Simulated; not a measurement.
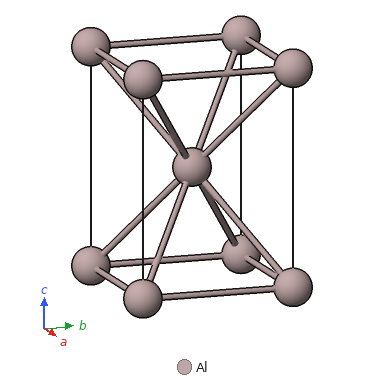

System: Al, space group Fm-3m (No. 225). The picture shows the cell.

Starting cell:
```
CELL_PARAMETERS angstrom
1.99634 1.99634 0.00000
-1.99634 1.99634 0.00000
0.00000 0.00000 3.99268
ATOMIC_POSITIONS crystal
Al 0.00000 0.00000 0.00000
Al 0.50000 0.50000 0.50000
```

One of the inputs:
```
crystal:
  lattice:
    - [1.9963396846, 1.9963396846, 0.0]
    - [-1.9963396846, 1.9963396846, 0.0]
    - [0.0, 0.0, 3.9926793692]
  atoms:
    - { symbol: Al, position: [0.0, 0.0, 0.0] }
    - { symbol: Al, position: [0.5, 0.5, 0.5] }
basis:
  ecutwfc: 500
kpoints:
  mp_grid: { grid: [18, 18, 14] }
hamiltonian:
  xc: r2scan
scf:
  occupations: { method: gaussian, width: 0.1 }
output:
  forces: true
  stress: true
  eigenvalues: true
  write_density: true
  write_potential: true
  elf: true
  volumetric_format: npy
```

Command:
```bash
dft run input.yaml --threads 1 --pin off --max-ram 2560MiB --backend cpu --events-out ev --progress --plain --runs-dir out
```

Calculation: energy, stress and cell of a relaxed crystal along a series of strains, atoms and what the cell freedom names relaxed within the symmetry; stress is positive in compression; plane waves with PAW datasets, Γ-centred k mesh; energies extrapolated to zero smearing. Level: r2SCAN, no spin polarisation.

- wave cutoff: 500 eV
- k mesh: 18×18×14
- occupations: Gaussian
- smearing width: 0.1 eV
- strain kind: stretch along c with a and b held
- cell freedom: cell held, only c stretched

What does the calculation give for the energy change, stress zz and c/a against strain? The strain takes the values −4.5, −3.0, −1.5, 0.0, 1.5, 3.0, 4.5 %.

The energy rises on both sides of the starting structure, which is therefore the lowest of these points. The energy change is 17.80 meV/atom at strain −4.5 % and 13.67 meV/atom at 4.5 %; the lowest computed point is at strain 0.0 % (0.00 meV/atom). The stress zz falls from 6.92 GPa at strain −4.5 % to −5.56 GPa at 4.5 %, and changes sign near 0.2 %. The c/a rises from 1.3506 at strain −4.5 % to 1.4779 at 4.5 %.

```
strain (%)  energy change (meV/atom)  stress zz (GPa)     c/a
      -4.5                     17.80             6.92  1.3506
      -3.0                      8.56             5.26  1.3718
      -1.5                      2.34             2.85  1.3930
       0.0                      0.00             0.30  1.4142
       1.5                      1.26            -2.05  1.4354
       3.0                      6.12            -4.31  1.4566
       4.5                     13.67            -5.56  1.4779
```

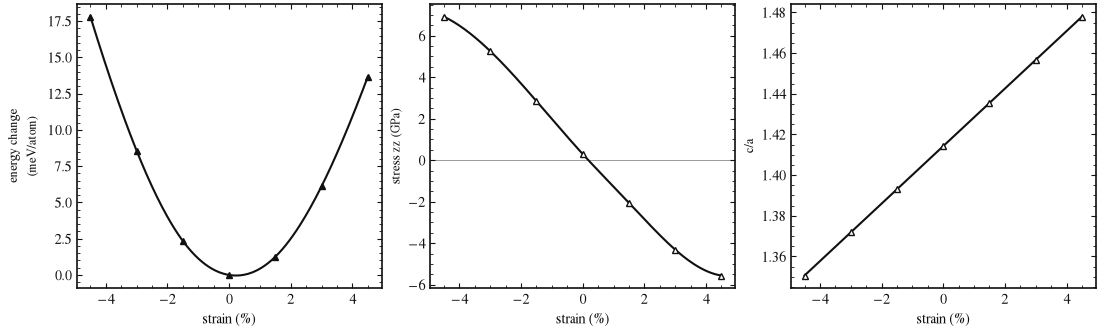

Caveats: given cell holds a small stress on this mesh.

Cost: 7 timed runs behind this (r2SCAN single point; inputs of 2 atoms) took 8.6 to 20 s of wall time each (median 13 s), on one thread of Arm Neoverse V1 or Intel Xeon Platinum 8488C (Sapphire Rapids). The hosts were shared with other jobs. The program was a development build.
